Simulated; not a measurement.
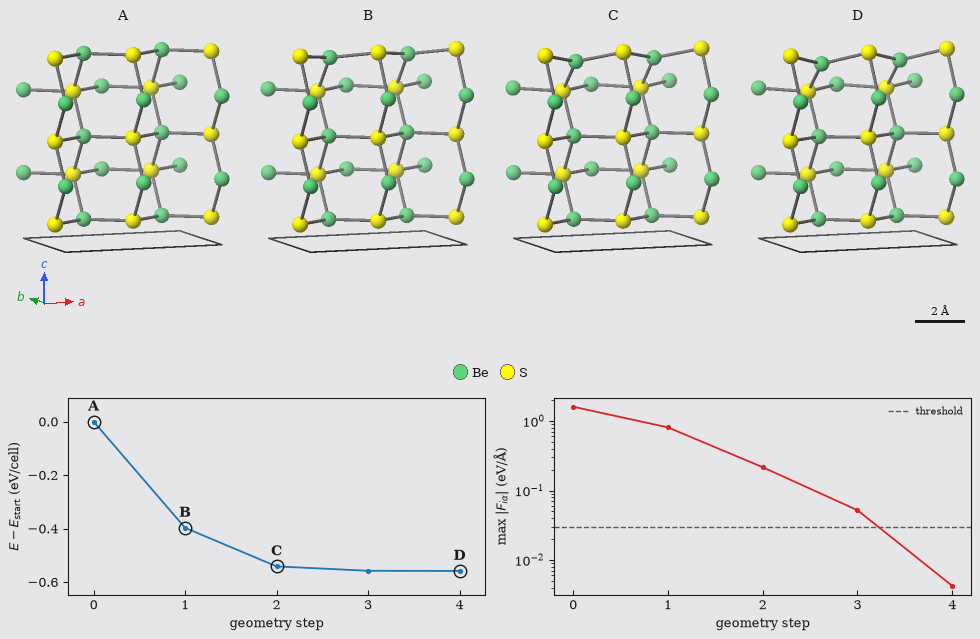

Frames of a constrained relaxation of a slab of composition BeS (cut from the F-43m phase), marked on the history of the run. Style: ball-and-stick. Shown: the 2 × 1 repeat of the cell, outlined in the plane, without the vacuum, slightly off an axis.

Case: clean slab, lower half held. The slab is the (1 1 0) face of BeS. 4 atoms are held fixed.

These are results of DFT PBEsol, scalar-relativistic, plane waves, PAW, not measurements. Settings: plane-wave cutoff 420 eV; k-point mesh 8 × 6 × 1; occupations gaussian; smearing width 0.05 eV; no spin polarisation; dipole correction; atoms relaxed in a fixed cell; force threshold 0.03 eV/Å; at most 70 steps.

**Describe the path.**

After 4 geometry steps the energy has fallen by 0.558 eV per cell of the calculation. Largest force component left free by the constraints: 1.6 eV/Å at the start, 0.0042 eV/Å at the end. The atom that moves furthest is a Be atom (0.52 Å at 41° to the normal (−c side)). Largest moves by element: Be 0.52 Å, S 0.13 Å. The lattice vectors keep their values. Among the contacts that change: Be–S 2.095 → 2.015 Å, Be–S 2.095 → 2.036 Å, Be–S 2.095 → 2.122 Å, Be–S 2.095 → 2.099 Å. Bond angles that change, for instance: Be–S–Be 109.5° → 92.7°, Be–S–Be 109.5° → 94.9°, S–Be–S 109.5° → 121.0°. From step 0 to 1: a Be atom moves most (0.20 Å), energy −0.397 eV per cell of the calculation. From step 1 to 2: a Be atom moves most (0.19 Å), energy −0.144 eV per cell of the calculation. From step 2 to 4: a Be atom moves most (0.13 Å), energy −17.0 meV per cell of the calculation.

The PBEsol relaxation behind this (10 atoms in its input) took 93 s of wall time on one thread of Intel Xeon Platinum 8488C (Sapphire Rapids), with a peak memory of 0.62 GiB. Command: `dft run input.yaml --threads 1 --pin off --max-ram 2560MiB --backend cpu --events-out ev --progress --plain --runs-dir out`. The host was shared, so the time is rough. The program was a development build.
